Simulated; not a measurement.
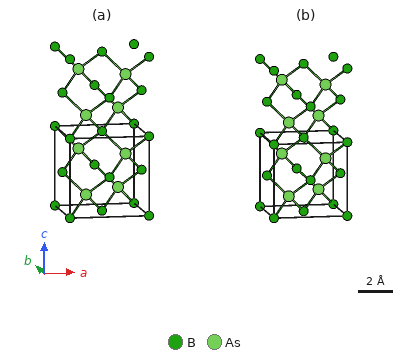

The structure of crystalline BAs (set up in F-43m) before (left) and after (right) a relaxation, at one scale.

Style: ball-and-stick. Shown: the conventional cell (4 times the calculation's cell), repeated 1 × 1 × 2 with one cell outlined, slightly off an axis. Lengths and directions refer to the drawn axes.

Case: relaxed at 50 GPa.

Level of theory: DFT PBEsol, scalar-relativistic, plane waves, PAW.

Input file:
```yaml
crystal:
  lattice:
    - [0.0, 2.3839378997, 2.3839378997]
    - [2.3839378997, 0.0, 2.3839378997]
    - [2.3839378997, 2.3839378997, 0.0]
  atoms:
    - { symbol: B, position: [0.0, 0.0, 0.0] }
    - { symbol: As, position: [0.75, 0.75, 0.75] }
basis:
  ecutwfc: 420
kpoints:
  mp_grid: { grid: [10, 10, 10] }
hamiltonian:
  xc: pbesol
scf:
  occupations: { method: fixed }
output:
  forces: true
  stress: true
  eigenvalues: true
  write_density: true
  write_potential: true
  elf: true
  volumetric_format: npy
relax:
  adjacent_minimum: "off"
  f_tol: 0.001
  max_steps: 60
  cell: { stress_tol: 0.02, p_target: 50.0 }
```

Launched with:
```bash
dft run input.yaml --threads 1 --pin off --max-ram 3072MiB --backend cpu --events-out ev --progress --plain --runs-dir out
```

Question: Describe what moved and what it gained.

Answer: No atom moves by more than 0.005 Å relative to the cell. The volume changes by −20.3 %, with a = b = c 4.768 → 4.421 Å (−7.3 %). Among the contacts that change: B1–As2 2.065 → 1.914 Å. The space group stays F-43m (No. 216). The energy rises by 355 meV per atom in 5 accepted moves (7 points after the start). With the target pressure of 50 GPa, the enthalpy E + pV changes by −502 meV per atom. All forces vanish by symmetry, so only the cell relaxes. Pressure: 0.00 GPa at the start and 50.00 GPa at the end. The SCF was repeated twice at an unchanged geometry on a basis and grid sized afresh for the cell, which shifted the energy by 0.9 meV per atom at most.

The PBEsol cell relaxation behind this (2 atoms in its input) needed 10 s of wall time on one thread of Intel Xeon 6975P-C (Granite Rapids), with a peak memory of 0.34 GiB. The host was shared, and the program was a development build.
